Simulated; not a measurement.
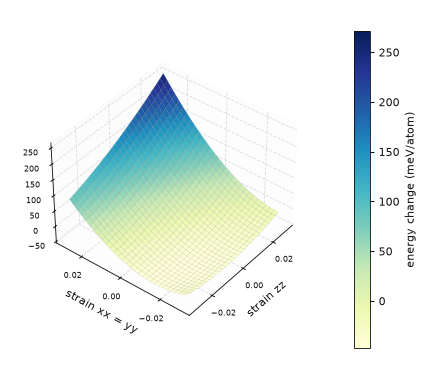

The figure shows the map of the energy change over strain zz and strain xx = yy.

Calculation: biaxial strain in the xy plane and strain along z of a crystal, fractional coordinates fixed, by plane-wave density functional theory with PAW datasets, free energies less that of the undisturbed cell, pressure positive in compression. Level: PBEsol, no spin polarisation.

### For which of these solids was it computed?
A. Ca, Im-3m (No. 229), 45.0 Å³/atom
B. Re, Fm-3m (No. 225), 15.4 Å³/atom
C. HgPt, P4/mmm (No. 123), 16.9 Å³/atom

B, Re: energy change from −48 meV/atom to 271 meV/atom. The others give: Ca, energy change from −22.95 meV/atom to 53.33 meV/atom; HgPt, energy change from −3 meV/atom to 123 meV/atom.

For Ca, limits of the calculation: reference crystal is not relaxed.

For HgPt, limits of the calculation: reference crystal is not relaxed.

For Re, limits of the calculation: reference crystal is not relaxed.

Run times: 74 of the runs behind this (PBEsol single point) took 2.5 to 23 s of wall time each (median 7.1 s), on one thread of various AMD EPYC and Arm Neoverse processors. The hosts were shared, and the program was a development build.
